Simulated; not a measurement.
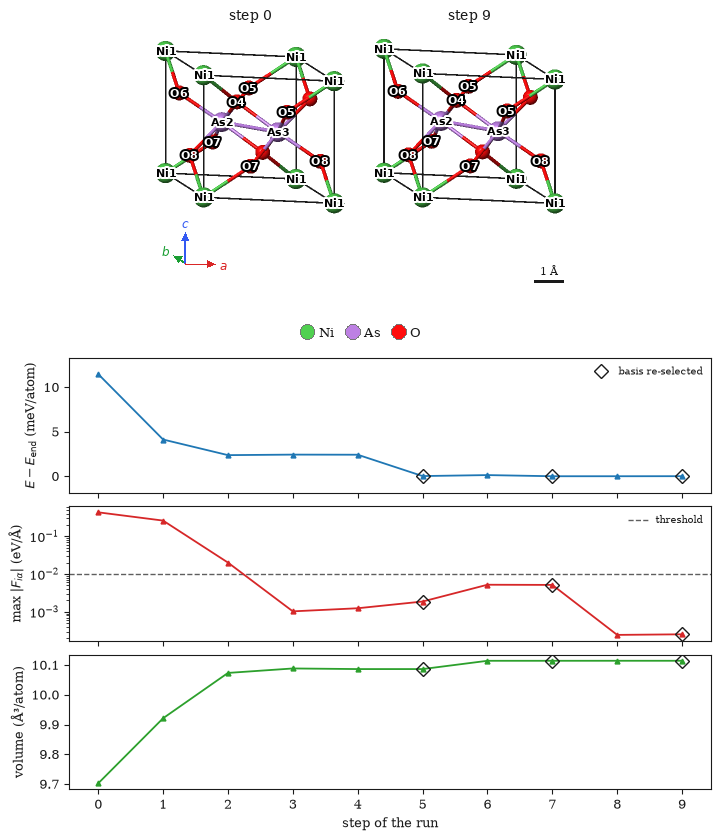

First and last geometry of a relaxation of a crystal of NiAs$_{2}$O$_{6}$ (set up in P-31m), with the history of the run. Style: ball-and-stick. Shown: the cell of the calculation, slightly off an axis.

Case: ferromagnetic.

All numbers below come from DFT PBE, scalar-relativistic, plane waves, PAW. Settings: plane-wave cutoff 420 eV; k-point mesh 6 × 6 × 6; occupations gaussian; smearing width 0.02 eV; collinear spin; cell and atoms relaxed; force threshold 0.01 eV/Å; at most 60 steps.

Read the history and describe the run.

It converged. After 6 accepted moves (9 points after the start) the energy has fallen by 11.5 meV per atom. The largest force component goes from 0.43 to 0.00025 eV/Å. Pressure: 9.10 GPa at the start and 0.00 GPa at the end. The SCF was repeated 3 times at an unchanged geometry on a basis and grid sized afresh for the cell, which shifted the energy by 2.4 meV per atom at most. The atoms keep their places relative to the cell (all moves are under 0.005 Å). The volume changes by +4.2 %, with a = b 4.776 → 4.841 Å (+1.4 %), c 4.420 → 4.485 Å (+1.5 %). Near-neighbour distances that change, for instance: As–As 2.757 → 2.795 Å, Ni–O 2.103 → 2.132 Å, As–O 1.832 → 1.858 Å. The space group stays P-31m (No. 162). Cost: 80 s on 2 threads of AMD EPYC 7B13 (Zen 3) (shared host), peak memory 0.64 GiB.
